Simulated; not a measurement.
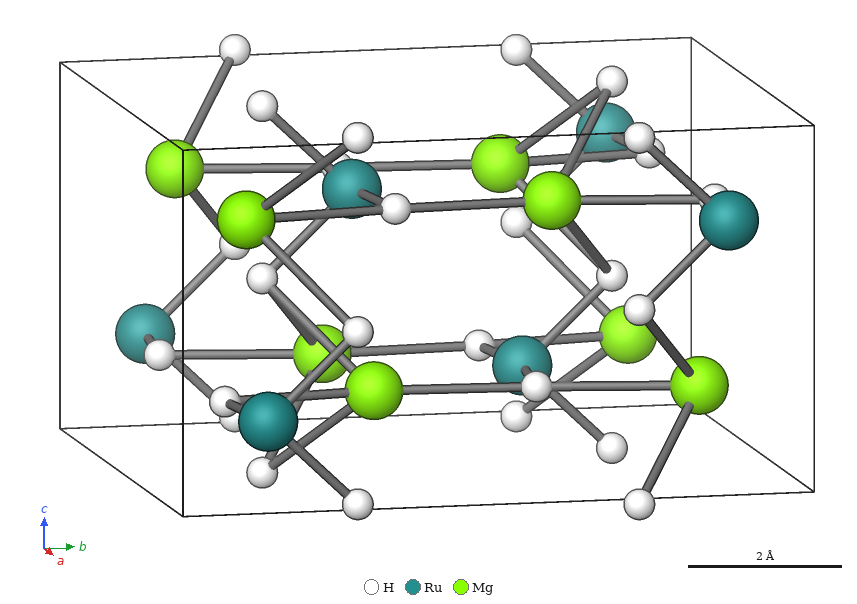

The crystal in a ball-and-stick representation, seen slightly off an axis. The lines enclose the conventional unit cell; boundary atoms appear with their images. Cell: a = 7.06 Å, b = 8.48 Å, c = 4.86 Å, α = 90.00°, β = 90.00°, γ = 90.00°.

The model is a structure as deposited in the Crystallography Open Database, scaled to 104.0 % of the listed volume; its atoms and cell weren't optimised. The program was used for an electronic-structure calculation on it.

### State composition, symmetry and coordination.

Chemical formula Mg2H4Ru. The lattice is base-centred orthorhombic and the space group Cmcm (No. 63). One cell contains 8 Mg, 16 H, 4 Ru, 28 atoms in all. The coordination, counted out to bonding distance, is Mg 4, H 3 and Ru 4.

Run with an electronic-structure code, DFT, PAW plane waves, PBEsol and these settings: a basis cut at 420 eV, k-points about 0.26 Å⁻¹ apart, Gaussian smearing of 0.051 eV, no spin polarisation.

### Is it conducting or gapped at this level?

A semiconductor at this level, with a gap of 0.98 eV on the k-mesh.

### State the Bader charges by element.

Mg +1.59 e; H -0.56 to -0.46 e; Ru -1.13 e.

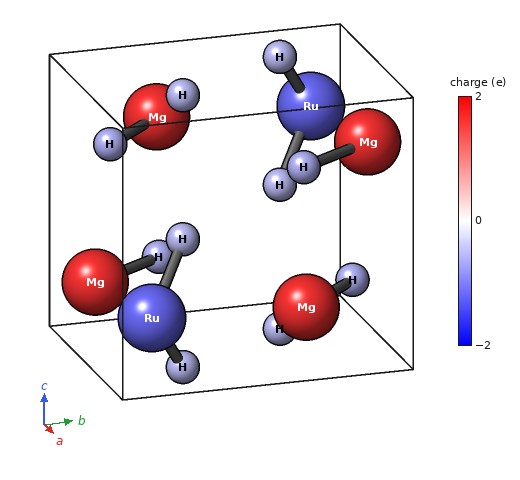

The atoms coloured by those charges. The run's cell of 14 atoms is drawn, so axes and origin can differ from the first picture.

### Does this geometry sit at a stationary point of the energy?

No. The largest force is 0.43 eV/Å. The pressure is -2.5 GPa, so the cell would contract. The stress isn't hydrostatic: its largest component is 4.0 GPa in size.

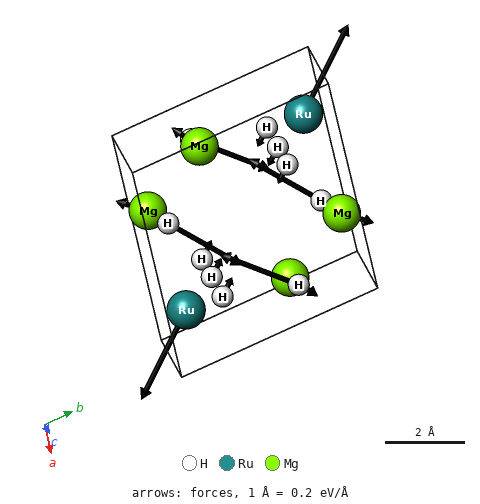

The forces as arrows. The run's cell of 14 atoms is drawn, so axes and origin can differ from the first picture.

Timing: the run behind this (14 atoms in its input) took 2.5 min of wall time on one thread (processor not recorded). The program was a development build.
